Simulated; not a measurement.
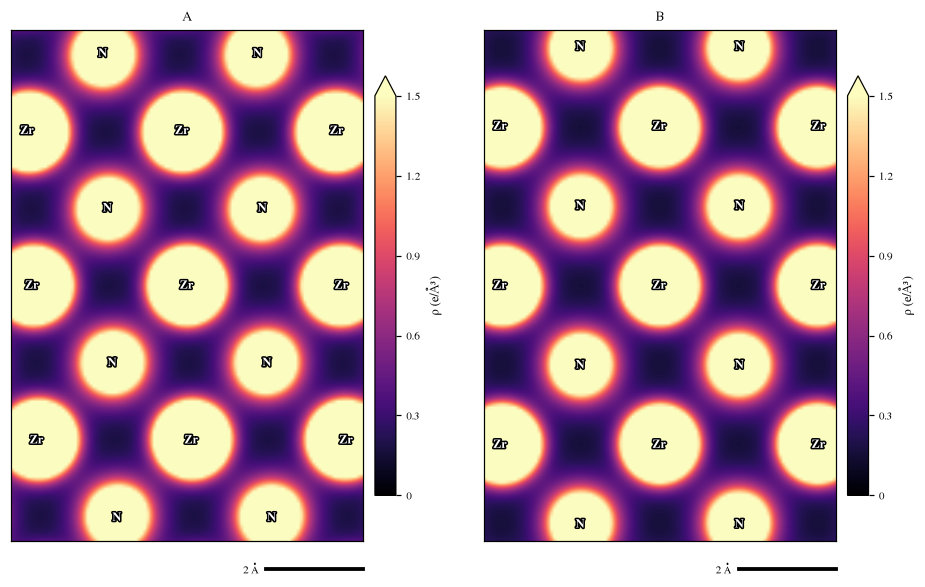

ZrN. The valence pseudo-density of two cells that differ in size and shape, on the (011) plane of each (indices in the axes of the calculation cell), at one length scale and on one colour scale; one has 11.6 and the other 12.4 Å³ an atom.

These are results of DFT, PBEsol, PAW with the program's default frozen-core files, scalar-relativistic, not measurements.

Core electrons are frozen (PAW), and the valence fields are smoothed inside the atomic spheres.

### Which is the denser cell? Describe the effect of the change.

Panel A is the smaller cell, by 7 % in volume. From the larger cell to the smaller, the shortest Zr–N contact goes from 2.31 to 2.22 Å, and the density at its midpoint from 0.44 to 0.54 e/Å³; the pressure goes from −12 to 6 GPa.

Of two timed runs behind this (inputs of 2 atoms), the shorter took 2.4 s of wall time and the longer 3.1 s, on one thread of Arm Neoverse V2. The hosts were shared with other jobs. The program was a development build.
